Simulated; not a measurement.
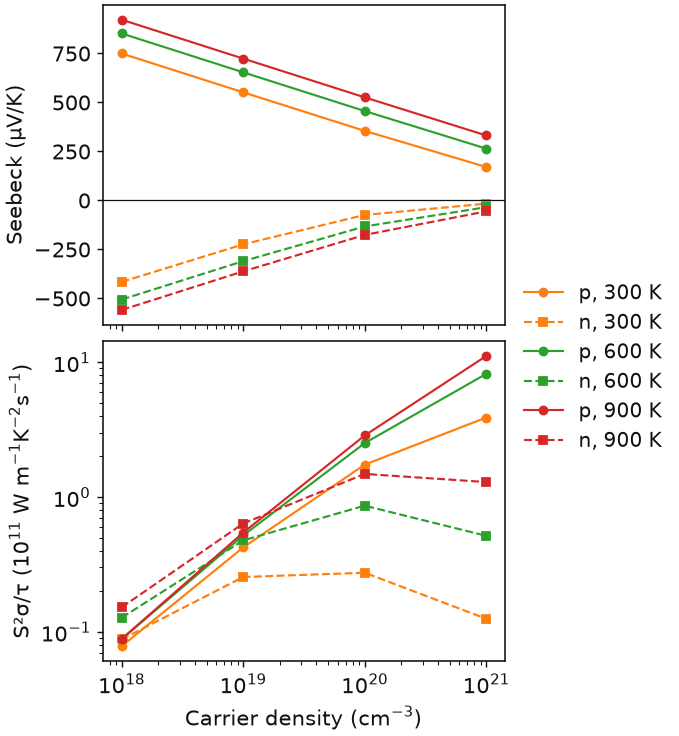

Seebeck coefficient and power factor over the relaxation time against doping (rigid bands, constant relaxation time). System: CaF₂, space group Fm-3m, 3 atoms in the cell. DFT PBEsol, scalar-relativistic, plane waves, PAW, no spin polarisation, 8×8×8 k mesh, Gaussian smearing of 0.02 eV.

At 300 K and 10¹⁹ cm⁻³ the Seebeck coefficient is 551 μV/K for holes and −225 μV/K for electrons; the larger size for holes shows the larger density-of-states mass of the valence band. At 300 K it goes from 749 to 170 μV/K for holes and from −417 to −17 μV/K for electrons between 10¹⁸ cm⁻³ and 10²¹ cm⁻³, so its size falls as carriers are added. At 10¹⁹ cm⁻³ the hole value goes from 551 to 723 μV/K on heating to 900 K. The largest power factor over τ is for p type at 10²¹ cm⁻³ and 900 K, about 11 × 10¹¹ W m⁻¹ K⁻² s⁻¹.

The bands are interpolated from a finite k mesh, so the values are approximate.

Timing: the run behind this (3 atoms in its input, 3 SCF iterations) took 4.1 min on one thread of Arm Neoverse V1, with a peak memory of 0.86 GiB. The host was shared, and the program was a development build.
